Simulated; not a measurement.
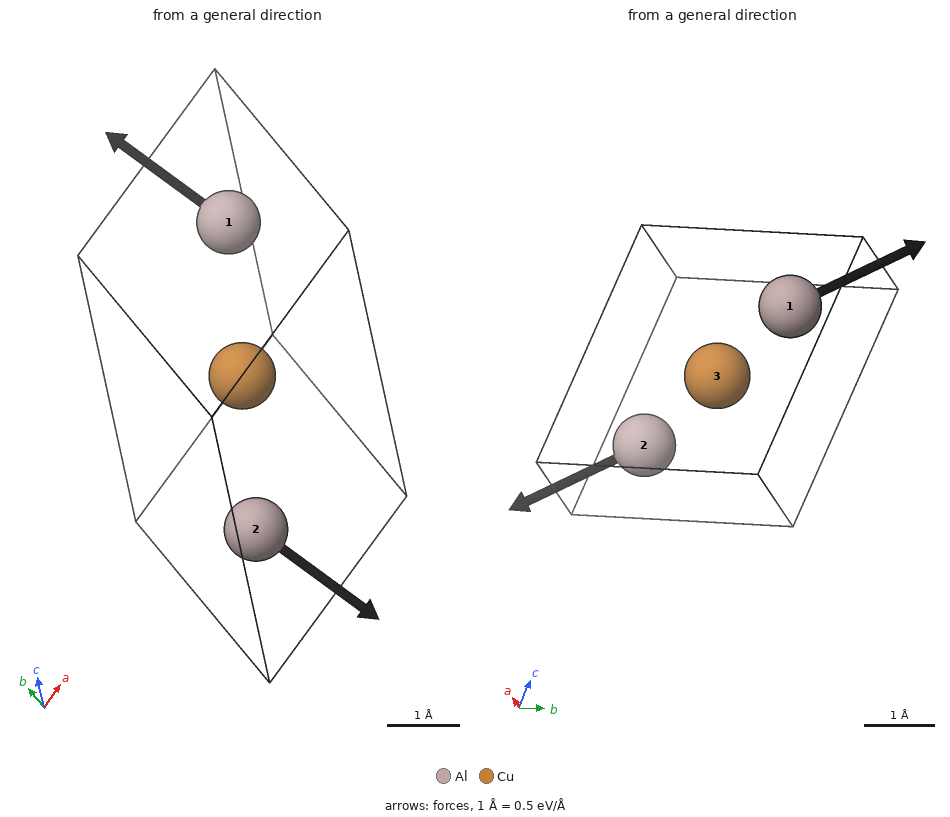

Structure drawing (spheres-only), viewed from two general directions. Thin lines show the cell (the run's own, in a reduced setting), with boundary atoms drawn in all their periodic places. The arrows are the computed forces on the atoms.

System: Al2Cu. Theory: DFT r2SCAN, scalar-relativistic, plane waves, PAW. Numerical settings: plane waves up to 500 eV, k-points about 0.14 Å⁻¹ apart, Gaussian smearing of 0.15 eV, no spin polarisation.

> Are the atoms in equilibrium?

No. The atoms still feel forces of up to about 0.86 eV/Å, far above a usual threshold of 0.01 to 0.03 eV/Å.

> Which atom is pushed hardest?

Al1 and Al2, about 0.86 eV/Å.

It goes back to a structure listed in the Materials Project. The cell was then strained or its atoms displaced on purpose. It was run through an electronic-structure code as a DFT input.

Timing: the r2SCAN single point behind this (3 atoms in its input) took 42 s (wall time) on one thread of Intel Xeon at 2.7 GHz, with a peak memory of 0.85 GiB. The host was shared, and the program was a development build.
